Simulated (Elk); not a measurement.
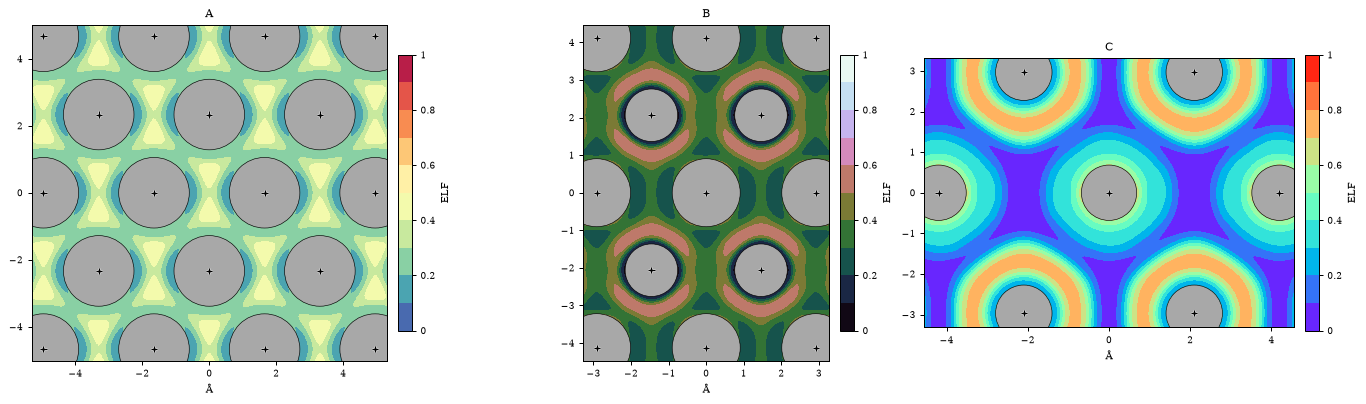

The ELF of 3 systems, each on a plane through atoms (crosses mark nuclei in the plane; grey discs cover the cores).

Theory: Elk 11.2.3 (patched build), Kohn-Sham DFT of a periodic cell, PBEsol, APW+lo converged.

System 1: SiRu, the (11̄0) plane of the conventional cell. Space group Pm-3m; a cell that goes back to a database of computed crystals (as listed there, or changed since), not necessarily the ambient phase.

```
CELL_PARAMETERS angstrom
2.91612 0.00000 0.00000
0.00000 2.91612 0.00000
0.00000 0.00000 2.91612
ATOMIC_POSITIONS crystal
Ru 0.00000 0.00000 0.00000
Si 0.50000 0.50000 0.50000
```

System 2: Ta, the (011̄) plane of the conventional cell. Space group Im-3m.

System 3: TlI, the (101) plane of the conventional cell. Space group Pm-3m.

```
CELL_PARAMETERS angstrom
4.19800 0.00000 0.00000
0.00000 4.19800 0.00000
0.00000 0.00000 4.19800
ATOMIC_POSITIONS crystal
Tl 0.00000 0.00000 0.00000
I 0.50000 0.50000 0.50000
```

Q: Match each panel to its system.

A: Panel A is system 2, Ta: the plane holds Ta. Ta–Ta (2.86 Å): the ELF is about 0.30 at the midpoint: no shared electron pair shows on this line. Panel B is system 1, SiRu: the plane holds Ru and Si. Si–Ru (2.53 Å): the ELF peaks at about 0.55 in the valence shell of Si, 1.0 Å from its nucleus, and is about 0.40 at the midpoint. Panel C is system 3, TlI: the plane holds Tl and I. Tl–I (3.64 Å): the ELF peaks at about 0.75 in the valence shell of I, 1.3 Å from its nucleus, and drops to about 0.10 between the two atoms.

Timing: 3 timed runs behind this (PBEsol single point) needed 15 to 44 s of wall time each, on 4 threads of Intel Xeon Platinum 8259CL (Skylake/Cascade Lake) or Intel Xeon Platinum 8375C (Ice Lake). Launch command: `OMP_NUM_THREADS=4 elk`. The hosts were shared with other jobs, which can slow a run.
